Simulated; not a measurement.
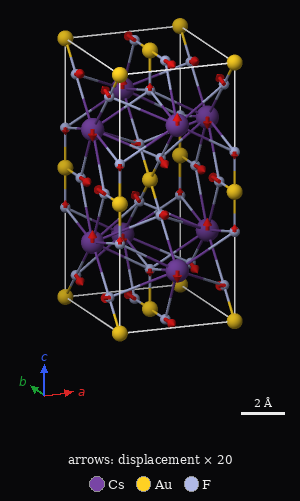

A relaxation of solid CsAuF4 (built on the database structure type). The starting structure is drawn; red arrows show the displacements (the part carried along by the change of the cell is left out), magnified 20 times.

A ball-and-stick model of the conventional cell (2 times the calculation's cell), seen slightly off an axis. Lengths and directions refer to the drawn axes.

Method: DFT, r2SCAN, plane waves, PAW. (plane-wave cutoff 500 eV; k-point mesh 6 × 6 × 6; occupations fermi dirac; smearing width 0.02 eV; no spin polarisation; cell and atoms relaxed; force threshold 0.005 eV/Å)

Describe the change and its energy.

The largest moves relative to the cell, 0.060 Å, are those of F atoms. Largest moves by element: F 0.060 Å, Cs 0.031 Å. Au stays in place. Cell: a 5.832 → 5.385 Å (−7.7 %), b 6.920 → 6.638 Å (−4.1 %), c 12.661 → 12.673 Å (+0.1 %). Volume −11.4 %. Near-neighbour distances that change, for instance: Cs–F 3.488 → 3.293 Å, Cs–F 3.331 → 3.164 Å, Cs–F 3.555 → 3.415 Å, Cs–F 3.153 → 3.072 Å. Among the angles between lasting bonds that change: Cs–F–Cs 122.2° → 116.7°, Cs–F–Cs 113.4° → 109.7°, Cs–F–Cs 122.7° → 126.2°. The space group stays Immm (No. 71). Over 5 accepted moves (6 points after the start) the energy falls by 15.8 meV per atom. The largest force component goes from 0.37 to 0.0015 eV/Å. Pressure: −2.58 GPa at the start and 0.03 GPa at the end. The SCF was repeated once at an unchanged geometry on a basis and grid sized afresh for the cell, which shifted the energy by 1.4 meV per atom at most. Cost: 2.6 min on 1 × NVIDIA H100 80GB HBM3 with 2 threads of AMD EPYC 7R13 Processor (Zen 3), on a shared host, peak memory 1.9 GiB.
